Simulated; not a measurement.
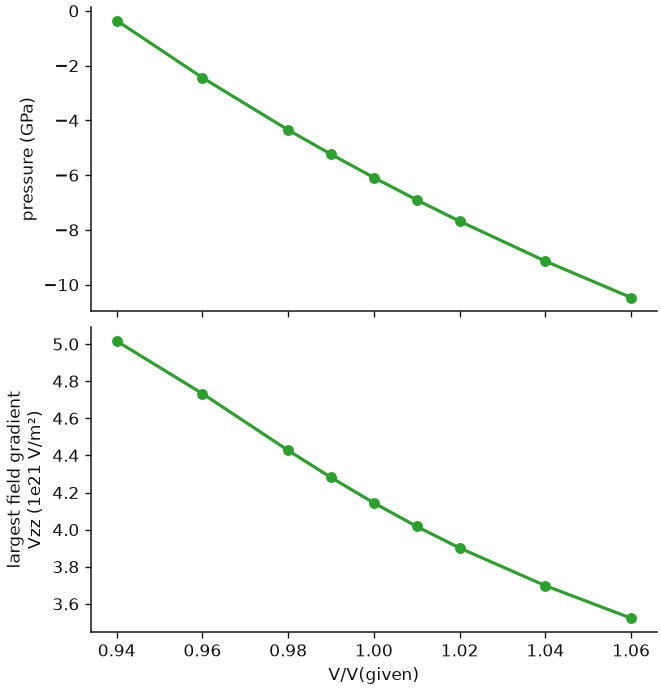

Caption: Pressure and largest field gradient Vzz against V/V(given) for Zr, space group P6_3/mmc (No. 194).

V(given) is 23.28 Å³/atom.

The pressure falls from −0.4 GPa at V/V(given) 0.94 to −10.5 GPa at 1.06. The largest field gradient Vzz falls from 5.016 1e21 V/m² at V/V(given) 0.94 to 3.523 1e21 V/m² at 1.06.

How it was computed, with an electronic-structure code: periodic Kohn-Sham DFT of a crystal at fixed atoms, scaled to the stated factor times the given cell; pressure positive in compression. Level: LDA.

- method: all-electron PAW
- relativity: scalar
- k mesh: 13×13×7
- occupations: Fermi–Dirac
- smearing width: 0.03 eV
- nucleus: Gaussian

Cell as given: a = 3.232 Å, b = 3.232 Å, c = 5.147 Å, α = 90.00°, β = 90.00°, γ = 120.00°; 2 atoms.

Note: no gap: field gradients move with the k mesh; the volumes run don't bracket the minimum of the energy, so any equilibrium value is extrapolated; shape and atomic fractions are frozen while scaling, which makes layered, chain and framework solids too stiff.

Input of one of the runs behind the figure:
```
crystal:
  lattice:
    - [3.2319982225, 0.0, 0.0]
    - [-1.6159991112, 2.7989925656, 0.0]
    - [0.0, 0.0, 5.147]
  atoms:
    - { symbol: Zr, position: [0.3333333333, 0.6666666667, 0.25] }
    - { symbol: Zr, position: [0.6666666667, 0.3333333333, 0.75] }
kpoints:
  mp_grid: { grid: [13, 13, 7] }
  band_path:
    path:
      - [0.0, 0.0, 0.0]
      - [0.5, 0.0, 0.0]
      - [0.3333333333, 0.3333333333, 0.0]
      - [0.0, 0.0, 0.0]
      - [0.0, 0.0, 0.5]
      - [0.5, 0.0, 0.5]
      - [0.3333333333, 0.3333333333, 0.5]
      - [0.0, 0.0, 0.5]
      - [0.5, 0.0, 0.5]
    npoints: 8
scf:
  occupations: { method: fermi_dirac, width: 0.03 }
hamiltonian:
  xc: lda
  pseudopotentials: { kind: all_electron, datasets: crystal }
output:
  forces: true
  stress: true
  eigenvalues: true
  efg: { contact_densities: true }
```

Command:
```bash
dft run input.yaml --threads 1 --pin off --max-ram 3072MiB --backend cpu --events-out ev --progress --plain --runs-dir out
```

Timing: 9 timed runs behind this (inputs of 2 atoms) took 8.6 to 15 s of wall time each (median 9.6 s), on one thread of Arm Neoverse V1. The hosts were shared with other jobs. The program was a development build.
